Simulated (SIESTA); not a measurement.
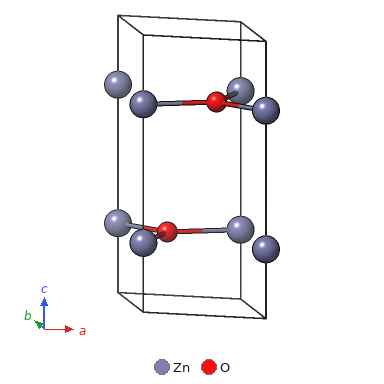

System: ZnO, space group P6_3/mmc (No. 194). The picture shows the conventional cell.

The given structure:
```cif
data_structure
_symmetry_space_group_name_H-M 'P 1'
_symmetry_Int_Tables_number 1
_cell_length_a 3.2880
_cell_length_b 3.2880
_cell_length_c 7.1304
_cell_angle_alpha 90.000
_cell_angle_beta 90.000
_cell_angle_gamma 120.000
_cell_volume 66.76
loop_
_atom_site_label
_atom_site_type_symbol
_atom_site_fract_x
_atom_site_fract_y
_atom_site_fract_z
_atom_site_occupancy
Zn1 Zn 0.00000 0.00000 0.25000 1
Zn2 Zn 0.00000 0.00000 0.75000 1
O1 O 0.66667 0.33333 0.75000 1
O2 O 0.33333 0.66667 0.25000 1
```

Computed with SIESTA 5.4.2: DFT in numerical atomic orbitals with pseudopotentials, no spin polarisation; energies at scaled volumes of the given cell, shape and fractions fixed, counted from the fit's minimum, third-order Birch-Murnaghan fit. Level: PBEsol.

```
         setting                                                                     value
          k mesh                                                                     9×9×4
     occupations                                                               Fermi–Dirac
  smearing width                                                                   0.05 eV
      potentials  PseudoDojo 0.4 standard, converted to PSML, two zetas on semicore shells
program settings                                             basis DZP, mesh cutoff 800 Ry
```

Describe the result: the energy against volume. The volume takes the values 15.69, 16.02, 16.36, 16.69, 17.02, 17.36, 17.69 Å³/atom.

A third-order Birch–Murnaghan fit gives V0 = 15.96 Å³/atom, B0 = 101 GPa and B′ = 3.3. The energy is 1.56 meV/atom at volume 15.69 Å³/atom and 50.75 meV/atom at 17.69 Å³/atom; the lowest computed point is at volume 16.02 Å³/atom (−0.07 meV/atom).

| volume (Å³/atom) | energy (meV/atom) |
| --- | --- |
| 15.69 | 1.56 |
| 16.02 | −0.07 |
| 16.36 | 3.09 |
| 16.69 | 9.81 |
| 17.02 | 20.09 |
| 17.36 | 34.07 |
| 17.69 | 50.75 |

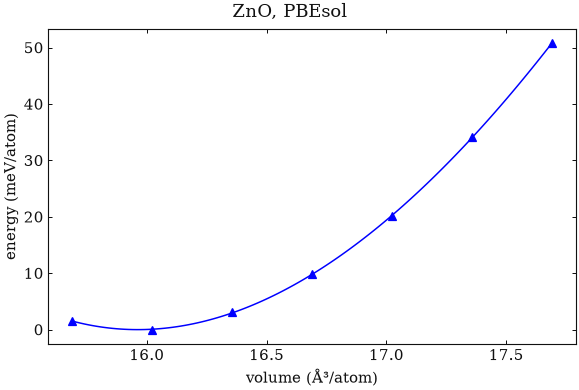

Keep in mind: mulliken charges mean little with such far-reaching orbitals; short basis over semicore shells; valence orbitals made in semicore potential; the atomic fractions, and in a volume scan the shape, are frozen while scaling, which makes layered, chain and framework solids too stiff.

Run time: the PBEsol equation of state behind this (4 atoms in its input) took 2.2 min of wall time on one thread of AMD EPYC 9R45 (Zen 5). The host was shared with other jobs.
